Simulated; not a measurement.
# SrTiO3: superlattices, part 2 of 3

The question, for SrTiO3: the formation energy and gap of short-period superlattices.

DFT PBEsol, scalar-relativistic, plane waves, PAW. The steps go on from the part before.

## Step 10: Relaxation

input.yaml reads:

```yaml
crystal:
  lattice:
    - [3.84966084, 0.0, 0.0]
    - [0.0, 3.84966084, 0.0]
    - [0.0, 0.0, 15.3986433599]
  atoms:
    - { symbol: Sr, position: [0.5, 0.5, 0.125] }
    - { symbol: Ti, position: [0.0, 0.0, 0.0] }
    - { symbol: O, position: [0.5, 0.0, 0.0] }
    - { symbol: O, position: [0.0, 0.5, 0.0] }
    - { symbol: O, position: [0.0, 0.0, 0.125] }
    - { symbol: Cd, position: [0.5, 0.5, 0.375] }
    - { symbol: Ti, position: [0.0, 0.0, 0.25] }
    - { symbol: O, position: [0.5, 0.0, 0.25] }
    - { symbol: O, position: [0.0, 0.5, 0.25] }
    - { symbol: O, position: [0.0, 0.0, 0.375] }
    - { symbol: Cd, position: [0.5, 0.5, 0.625] }
    - { symbol: Ti, position: [0.0, 0.0, 0.5] }
    - { symbol: O, position: [0.5, 0.0, 0.5] }
    - { symbol: O, position: [0.0, 0.5, 0.5] }
    - { symbol: O, position: [0.0, 0.0, 0.625] }
    - { symbol: Cd, position: [0.5, 0.5, 0.875] }
    - { symbol: Ti, position: [0.0, 0.0, 0.75] }
    - { symbol: O, position: [0.5, 0.0, 0.75] }
    - { symbol: O, position: [0.0, 0.5, 0.75] }
    - { symbol: O, position: [0.0, 0.0, 0.875] }
basis:
  ecutwfc: 420
kpoints:
  mp_grid: { grid: [10, 10, 4] }
hamiltonian:
  xc: pbesol
scf:
  occupations: { method: gaussian, width: 0.1 }
output:
  forces: true
  stress: true
  eigenvalues: true
  populations: true
  write_density: true
  write_potential: true
  elf: true
  volumetric_format: npy
relax:
  adjacent_minimum: "off"
  f_tol: 0.01
  max_steps: 45
  cell: { stress_tol: 0.05 }
```

Launch:

```sh
dft run input.yaml --threads 2 --pin off --max-ram 5120MiB --backend cpu --events-out ev --progress --plain --runs-dir out
```

Output (excerpt; [...] marks lines left out):

```text
Warning: RAYON_NUM_THREADS=2 ignored (pool sized by the plan → 2); use --threads N
[...]
Pseudopotentials: kind: paw
Pseudopotential: Sr, paw, valence charge 10, recommended cutoff 420 eV (normal), Sr.paw
Pseudopotential: Ti, paw, valence charge 12, recommended cutoff 420 eV (normal), Ti.paw
Pseudopotential: O, paw, valence charge 6, recommended cutoff 420 eV (normal), O.paw
Pseudopotential: Cd, paw, valence charge 20, recommended cutoff 420 eV (normal), Cd.paw
[...]
relax step   6: F+E_penalty+E_count = -44687.76556685 eV  Δ(F+E_penalty+E_count) = -3.025e-5 eV  max|allowed force component| = 2.546e-3 eV/Å  Δτ_max = 0.0039 Å  P = -0.005 GPa  Ω = 228.144 Å³  energy of the carried Pulay correction = +2.634e-4 eV  (6 SCF iters, dr2 threshold 1.21e-8 eV, accepted)
[...]
SCF iter   1: F=—  HF=-44687.764785 eV  |F-HF|=—  |Δ(HF+E_count)|=         —  Δρ=1.90e-5  dr2=2.93e-7  ethr=3.50e-7  ⟨swp⟩=4.0  Hψ=45889  notcnv=0
[...]
```

## Step 11: More of the same log: superlattice of 1 and 3 planes along [0 0 1]

Output, continued:

```text
preconditioner: auto → Resta (q_TF=auto, 2.646 Å⁻¹)  ε∞=7.8  [insulator: Δε(μ)=0.565 eV  Ē_g=10.859 eV  σ=0.100 eV  W_gap=1.00  n_scr=84 (ndim 8)  ℏωp=28.2 eV  f_vac=0.000  D(μ)=0.00/eV (n_scr^D=0)  ε∞_Penn≈7.8]
SCF iter   2: F=—  HF=-44687.765217 eV  |F-HF|=—  |Δ(HF+E_count)|=   4.31e-4  Δρ=8.92e-6  dr2=6.57e-8  ethr=1.54e-10  ⟨swp⟩=3.3  Hψ=18332  notcnv=0
SCF iter   3: F=—  HF=-44687.765217 eV  |F-HF|=—  |Δ(HF+E_count)|=   1.32e-8  Δρ=5.64e-6  dr2=2.26e-8  ethr=3.46e-11  ⟨swp⟩=1.4  Hψ=7324  notcnv=0
SCF iter   4: F=—  HF=-44687.765217 eV  |F-HF|=—  |Δ(HF+E_count)|=   1.41e-8  Δρ=5.91e-7  dr2=6.58e-10  ethr=1.19e-11  ⟨swp⟩=2.0  Hψ=8949  notcnv=0
iter 5 did not close the SCF: its close was put off for the readings that it lacked (scf_convergence_deferred on its scf_iter line)
SCF iter   5: F=-44687.765217 eV  HF=-44687.765217 eV  |F-HF|=3.64e-11  |Δ(HF+E_count)|=  4.37e-11  Δρ=1.41e-7  dr2=7.26e-11  ethr=1.00e-12  ⟨swp⟩=2.0  Hψ=8795  notcnv=0
SCF iter   6: F=-44687.765217 eV  HF=-44687.765217 eV  |F-HF|=0.00e0  |Δ(HF+E_count)|=  2.91e-11  Δρ=6.51e-8  dr2=1.41e-11  ethr=1.00e-12  ⟨swp⟩=5.6  Hψ=35113  notcnv=0
SCF 7 converged in 6 iterations: F = -44687.765217 eV  dr2 = 1.41e-11
relax step   7: F+E_penalty+E_count = -44687.76521664 eV  Δ(F+E_penalty+E_count) = +3.502e-4 eV  max|allowed force component| = 2.529e-3 eV/Å  Δτ_max = 0.0000 Å  P = -0.008 GPa  Ω = 228.144 Å³  stress off target by 1.38e-2 GPa  SCF on the basis re-selected at this cell (its energy is not comparable with the rows above)  (6 SCF iters)
basis re-selected at this cell: Δ(F+E_penalty+E_count) = +3.502e-4 eV, ΔP = -0.002 GPa vs the last step (what re-selecting the basis moved, of the pressure what is left beyond the Pulay correction that the steps carried, after the strain that the cell walked since its last selection, with what the two solves' SCF thresholds leave and, on support functions, any second-order correction that the steps lacked; it is no measure of the basis error at this ecutwfc). This SCF's stress stands 1.38e-2 GPa from its target on what of the cell is left free (relax.cell.stress_tol is 5.00e-2 GPa) and its largest allowed force component is 2.53e-3 eV/Å (relax.f_tol is 1.00e-2 eV/Å): within both
SCF converged after 6 iterations
Free energy (F): -44687.765217 eV
Harris-Foulkes:  -44687.765217 eV  (|F-HF|=0.00e0)
Internal energy: -44687.765216 eV  (E = F + TS)
E sigma→0 (E₀):  -44687.765217 eV
Entropy (-TS):   -0.000000 eV (-0.000 meV/atom)
Fermi energy:    11.133119 eV
--- Per-component energies (eV) ---
  E_band       = -1866.332651
  E_kinetic    = 4952.808514
  E_local      = -17310.120604  (includes V_loc(G=0)·N_el)
  E_nonlocal   = 915.313936
  E_hartree    = 7390.468070
  E_xc         = -1963.230587
  E_vxc        = -2438.216748  (∫ρ·V_xc dr)
  E_paw        = -20601.332818  (= ΣΔE_a)
  E_vpaw       = -2767.083806  (= ΣTr[D̂ρ^β])
  E_aug_tail   = 0.029972  (compensation charges beyond the density's cutoff)
  E_ewald      = -18073.842919
  E_core_change = 2.141219  (= ΣΔE_core)
  E_smearing   = -0.000000  (= −TS)
  E_closure    = -0.000000  (closes the sum)
  Σ components = -44687.765217   (vs F -44687.765217, Δ=0.00e0)
--- Forces (eV/Å), atoms counted from 1 ---
  atom   1  Sr     0.00000000     0.00000000    -0.00000000
  atom   2  Ti    -0.00000000     0.00000000    -0.00232617
  atom   3  O      0.00000000     0.00000000    -0.00000196
  atom   4  O      0.00000000     0.00000000    -0.00000196
  atom   5  O      0.00000000     0.00000000     0.00000000
  atom   6  Cd    -0.00000000     0.00000000     0.00068432
  atom   7  Ti     0.00000000     0.00000000     0.00232617
  atom   8  O     -0.00000000     0.00000000     0.00000196
  atom   9  O     -0.00000000     0.00000000     0.00000196
  atom  10  O     -0.00000000     0.00000000     0.00023340
  atom  11  Cd    -0.00000000     0.00000000     0.00000000
  atom  12  Ti     0.00000000     0.00000000    -0.00252876
  atom  13  O     -0.00000000     0.00000000    -0.00199317
  atom  14  O      0.00000000     0.00000000    -0.00199317
  atom  15  O     -0.00000000     0.00000000     0.00000000
  atom  16  Cd     0.00000000     0.00000000    -0.00068432
  atom  17  Ti    -0.00000000     0.00000000     0.00252876
  atom  18  O      0.00000000     0.00000000     0.00199317
  atom  19  O     -0.00000000     0.00000000     0.00199317
  atom  20  O      0.00000000     0.00000000    -0.00023340
  max |Σ_I F_I| component: 7.43e-18 eV/Å
--- Stress (GPa, compression-positive) ---
       -0.004631       0.000000       0.000000
        0.000000      -0.004631       0.000000
        0.000000       0.000000      -0.013762
  P = ⅓ Tr σ = -0.0077 GPa (-0.077 kbar)
--- Band table (eV; the first three rows and the last of 63) ---
  k-point 0: bands = ["-90.4576", "-90.4492", "-90.4492", "-51.5722", "-51.5722", "-51.5704", "-51.5633", "-51.5632", "-51.5629", "-51.5629", "-51.5629", "-51.5629", "-45.3030", "-45.3021", "-45.2880", "-45.2874", "-21.8575", "-21.7862", "-21.7530", "-21.7009", "-21.7009", "-21.6989", "-21.6989", "-21.6970", "-21.6943", "-21.6943", "-21.6928", "-21.6928", "-21.6643", "-6.9437", "-6.9064", "-6.6508", "-6.5672", "-5.7535", "-5.7532", "-5.7317", "-5.7141", "-5.6853", "-5.6610", "-5.5561", "-5.3447", "-3.7874", "-3.7874", "-3.4989", "3.2867", "3.3567", "3.3567", "3.3785", "3.4462", "3.4462", "3.4604", "3.5132", "3.5306", "3.5306", "3.5702", "3.5765", "3.5828", "3.5860", "3.6353", "6.1870", "6.6262", "6.7050", "7.0738", "7.3400", "7.3400", "7.4372", "7.4372", "7.4740", "7.6749", "7.6749", "8.1445", "8.1445", "8.2420", "8.2882", "8.2882", "8.4454", "8.9110", "8.9110", "9.0472", "9.0844", "9.0844", "9.4890", "9.5384", "9.5384", "9.5637", "9.5745", "10.0402", "10.0402", "10.1398", "10.1398", "10.1705", "10.1705", "10.2436", "10.2703", "10.2703", "11.4015", "12.7425", "12.8070", "12.8207", "12.8207", "12.8289", "12.8657", "12.8738", "13.8566", "13.8566", "13.8691", "13.8901", "13.8901", "14.7603", "14.7603", "15.3741", "15.3781", "15.3791", "15.3807", "15.4020"]
  k-point 1: bands = ["-90.4576", "-90.4492", "-90.4492", "-51.5722", "-51.5722", "-51.5704", "-51.5633", "-51.5632", "-51.5629", "-51.5629", "-51.5629", "-51.5629", "-45.3030", "-45.3021", "-45.2880", "-45.2874", "-21.8569", "-21.7905", "-21.7468", "-21.7009", "-21.7009", "-21.7005", "-21.6990", "-21.6990", "-21.6943", "-21.6943", "-21.6928", "-21.6928", "-21.6633", "-6.9622", "-6.8671", "-6.7002", "-6.5389", "-5.7519", "-5.7516", "-5.7351", "-5.7111", "-5.6861", "-5.6761", "-5.5296", "-5.3577", "-3.7874", "-3.7874", "-3.4989", "3.2872", "3.3572", "3.3572", "3.3774", "3.4451", "3.4451", "3.4609", "3.5135", "3.5312", "3.5312", "3.5702", "3.5760", "3.5828", "3.5860", "3.6356", "6.2200", "6.4692", "6.8926", "7.1348", "7.3275", "7.3275", "7.4096", "7.4610", "7.4610", "7.6611", "7.6611", "7.8424", "8.1259", "8.1259", "8.3383", "8.3383", "8.7905", "8.7905", "8.9368", "9.0474", "9.2189", "9.2189", "9.4893", "9.5034", "9.5034", "9.5639", "9.5749", "10.0278", "10.0492", "10.0492", "10.1333", "10.1333", "10.1732", "10.1732", "10.2498", "10.2498", "11.5038", "12.6896", "12.7425", "12.8290", "12.8655", "12.8739", "12.9144", "12.9144", "13.5047", "13.5047", "13.9728", "14.2193", "14.2193", "14.6965", "14.6965", "15.3741", "15.3780", "15.3792", "15.3807", "15.5409"]
  k-point 2: bands = ["-90.4576", "-90.4492", "-90.4492", "-51.5722", "-51.5722", "-51.5704", "-51.5633", "-51.5632", "-51.5629", "-51.5629", "-51.5629", "-51.5629", "-45.3030", "-45.3021", "-45.2880", "-45.2874", "-21.8561", "-21.7941", "-21.7408", "-21.7046", "-21.7009", "-21.7009", "-21.6990", "-21.6990", "-21.6942", "-21.6942", "-21.6928", "-21.6928", "-21.6624", "-6.9720", "-6.8181", "-6.7574", "-6.5210", "-5.7502", "-5.7493", "-5.7385", "-5.7085", "-5.6883", "-5.6870", "-5.5030", "-5.3743", "-3.7874", "-3.7874", "-3.4988", "3.2876", "3.3577", "3.3577", "3.3764", "3.4440", "3.4440", "3.4615", "3.5138", "3.5318", "3.5318", "3.5702", "3.5754", "3.5828", "3.5860", "3.6359", "6.3117", "6.3236", "7.0888", "7.2056", "7.2748", "7.3178", "7.3178", "7.4841", "7.4841", "7.6169", "7.6448", "7.6448", "8.1130", "8.1130", "8.3932", "8.3932", "8.7008", "8.7008", "9.0477", "9.3600", "9.3600", "9.4207", "9.4207", "9.4541", "9.4891", "9.5642", "9.5746", "9.6046", "10.0601", "10.0601", "10.1322", "10.1322", "10.1678", "10.1678", "10.2308", "10.2308", "11.6056", "12.5734", "12.7425", "12.8290", "12.8653", "12.8741", "13.1488", "13.1488", "13.1801", "13.1801", "14.0687", "14.4657", "14.4657", "14.5476", "14.5476", "15.3741", "15.3780", "15.3793", "15.3806", "15.8983"]
  k-point 62: bands = ["-90.4576", "-90.4492", "-90.4492", "-51.5729", "-51.5729", "-51.5703", "-51.5637", "-51.5637", "-51.5637", "-51.5637", "-51.5631", "-51.5631", "-45.2998", "-45.2988", "-45.2848", "-45.2842", "-21.7856", "-21.7835", "-21.7835", "-21.7814", "-21.7814", "-21.7777", "-21.7777", "-21.7759", "-21.7759", "-21.7587", "-21.7260", "-21.7097", "-21.6969", "-6.0377", "-5.9482", "-5.6106", "-5.6106", "-5.4377", "-5.3648", "-5.3176", "-5.3176", "-5.2978", "-5.2978", "-5.2894", "-5.2894", "-3.9161", "-3.7359", "-3.7359", "3.2568", "3.3642", "3.3642", "3.4269", "3.4743", "3.4743", "3.5706", "3.6036", "3.6036", "3.6091", "3.6304", "3.6405", "3.6687", "3.6862", "3.6937", "5.5445", "5.5967", "5.6974", "5.8160", "5.8160", "6.0888", "6.0888", "6.0937", "6.1792", "6.2558", "6.2900", "6.2900", "6.3423", "6.3490", "6.3612", "6.3695", "6.5533", "6.6905", "7.1795", "7.1795", "7.9296", "7.9296", "8.5145", "8.5773", "9.2178", "9.2178", "9.5620", "9.5620", "10.6196", "10.6196", "10.6308", "10.6308", "10.6995", "10.7420", "10.7948", "10.8368", "12.3273", "13.0739", "13.8838", "14.7634", "14.7634", "14.7852", "14.7852", "15.1680", "15.1680", "15.2018", "15.2018", "15.2609", "15.3604", "15.3883", "15.6519", "16.9283", "17.0541", "18.2681", "18.3350", "18.3350"]
--- Relaxed structure (6 steps of the walk, 6 accepted, 1 SCFs on fresh bases) ---
  F+E_penalty+E_count = -44687.76521664 eV   max|allowed force component| = 2.529e-3 eV/Å   (the final SCF, on the basis selected at the relaxed cell)
  cell:  # Å, volume = 228.1442 Å³
    - [3.8521075697659746, 6.635014743332481e-36, 0.0]
    - [6.635014743332481e-36, 3.8521075697659746, 0.0]
    - [0.0, 0.0, 15.37490885996158]
  atoms:
    - { symbol: Sr, position: [0.49999999999999994, 0.49999999999999994, 0.125] }
    - { symbol: Ti, position: [7.768106731428058e-37, 7.084122490924959e-37, -0.0027145635105041586] }
    - { symbol: O, position: [0.49999999999999994, 2.442800858939609e-38, -0.002195269479483277] }
    - { symbol: O, position: [3.073043480546068e-36, 0.49999999999999994, -0.0021952694794832766] }
    - { symbol: O, position: [1.4651919551919966e-35, 8.061242834500814e-37, 0.125] }
    - { symbol: Cd, position: [0.49999999999999994, 0.49999999999999994, 0.3757008770242504] }
    - { symbol: Ti, position: [6.883812820491907e-36, 2.442800858939641e-38, 0.25271456351050414] }
    - { symbol: O, position: [0.49999999999999994, -1.5389645411319742e-36, 0.25219526947948334] }
    - { symbol: O, position: [3.073043480546068e-36, 0.49999999999999994, 0.25219526947948334] }
    - { symbol: O, position: [-1.2262860311876998e-36, 2.442800858939641e-38, 0.37619723648018544] }
    - { symbol: Cd, position: [0.49999999999999994, 0.49999999999999994, 0.6250000000000001] }
    - { symbol: Ti, position: [-5.7210396116366394e-36, 7.084122490924958e-37, 0.5008693322723702] }
    - { symbol: O, position: [0.49999999999999994, 4.641321631985317e-37, 0.5007841117872812] }
    - { symbol: O, position: [-7.77299233314594e-36, 0.49999999999999994, 0.5007841117872812] }
    - { symbol: O, position: [-1.041121726080075e-35, -4.6413216319853185e-37, 0.6250000000000001] }
    - { symbol: Cd, position: [0.49999999999999994, 0.49999999999999994, 0.8742991229757495] }
    - { symbol: Ti, position: [-6.991296058285254e-36, 3.664201288409461e-37, 0.7491306677276298] }
    - { symbol: O, position: [0.49999999999999994, 3.66420128840946e-37, 0.7492158882127187] }
    - { symbol: O, position: [-6.400138250421863e-37, 0.49999999999999994, 0.7492158882127187] }
    - { symbol: O, position: [-1.2262860311876998e-36, 2.442800858939641e-38, 0.8738027635198145] }
--- Löwdin populations: 20 sites ---
  site symbol       q [e]
     0     Sr      8.2799
     1     Ti     10.8558
     2      O      6.8197
     3      O      6.8197
     4      O      6.8803
     5     Cd     18.5088
     6     Ti     10.8558
     7      O      6.8197
     8      O      6.8197
     9      O      6.7816
    10     Cd     18.5073
    11     Ti     10.8639
    12      O      6.7982
    13      O      6.7982
    14      O      6.7848
    15     Cd     18.5088
    16     Ti     10.8639
    17      O      6.7982
    18      O      6.7982
    19      O      6.7816
  spilling = 0.005558 (of n_electrons = 190.000000)
```

It took 8.9 min on 2 threads of Intel Xeon Platinum 8259CL at 2.50GHz (Skylake/Cascade Lake), shared host; peak memory 1.5 GiB.

Relaxation path:

| step | energy from step 1 (eV/cell) | largest force component (eV/Å) | pressure (GPa) | volume (Å³) |
| --- | --- | --- | --- | --- |
| 1 | 0.0000 | 0.7067 | -0.08 | 228.21 |
| 2 | -0.0184 | 0.3739 | -0.02 | 228.13 |
| 3 | -0.0271 | 0.1583 | 0.03 | 228.09 |
| 4 | -0.0282 | 0.0365 | -0.01 | 228.14 |
| 5 | -0.0285 | 0.0139 | 0.01 | 228.12 |
| 6 | -0.0286 | 0.0025 | -0.01 | 228.14 |
| 7 | -0.0282 | 0.0025 | -0.01 | 228.14 |

Step 1 is the start. Step 7 repeats the geometry before on a plane-wave basis chosen anew for that cell, so the energy can jump there without any move; the table keeps such jumps.

| input's cell | before | after | change |
| --- | --- | --- | --- |
| a (Å) | 3.850 | 3.852 | +0.1 % |
| b (Å) | 3.850 | 3.852 | +0.1 % |
| c (Å) | 15.399 | 15.375 | -0.2 % |
| volume (Å³/atom) | 11.41 | 11.41 | -0.0 % |

The largest move, 0.04 Å, apart from the change of the cell, is shared by several atoms, Ti2 among them.

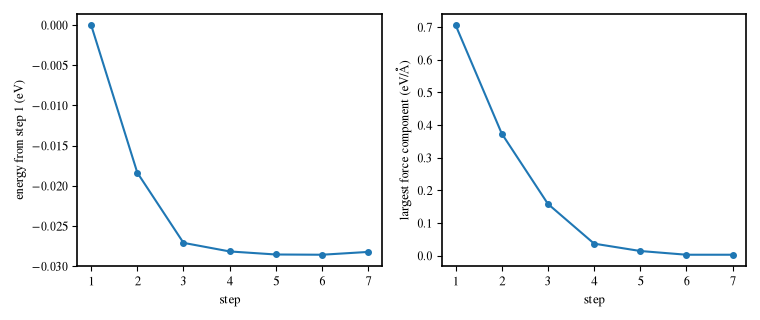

How energy and force went from step to step.

Site by site:

| atom | Löwdin electrons |
| --- | --- |
| Sr1 | 8.28 |
| Ti2 | 10.86 |
| O3 | 6.82 |
| O4 | 6.82 |
| O5 | 6.88 |
| Cd6 | 18.51 |
| Ti7 | 10.86 |
| O8 | 6.82 |
| O9 | 6.82 |
| O10 | 6.78 |
| Cd11 | 18.51 |
| Ti12 | 10.86 |
| O13 | 6.80 |
| O14 | 6.80 |
| O15 | 6.78 |
| Cd16 | 18.51 |
| Ti17 | 10.86 |
| O18 | 6.80 |
| O19 | 6.80 |
| O20 | 6.78 |

The Löwdin counts miss 1.06 of the 190 electrons, which the atomic orbitals do not span, so they are no charges.

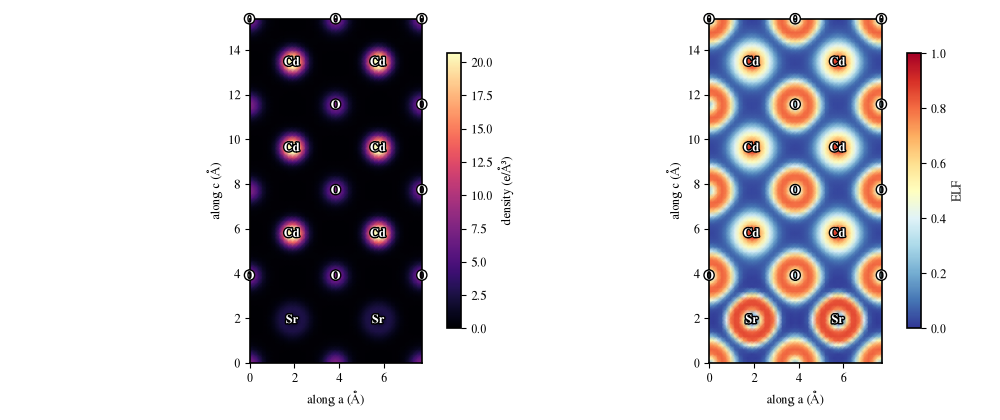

Density (left) and ELF (right) in a lattice plane of the grid's cell (edges 3.85 and 15.37 Å, at 0.500 of the third edge), which holds Sr and O and Cd. Only atoms in the plane are labelled; the density scale stops at 20.65 e/Å³. Both are smooth fields of the valence electrons: close to the nuclei they are not physical.

Maxima of ELF outside the ion cores: 0.85 in the shell around O, 0.6 Å from O.

[end of part 2 of 3]
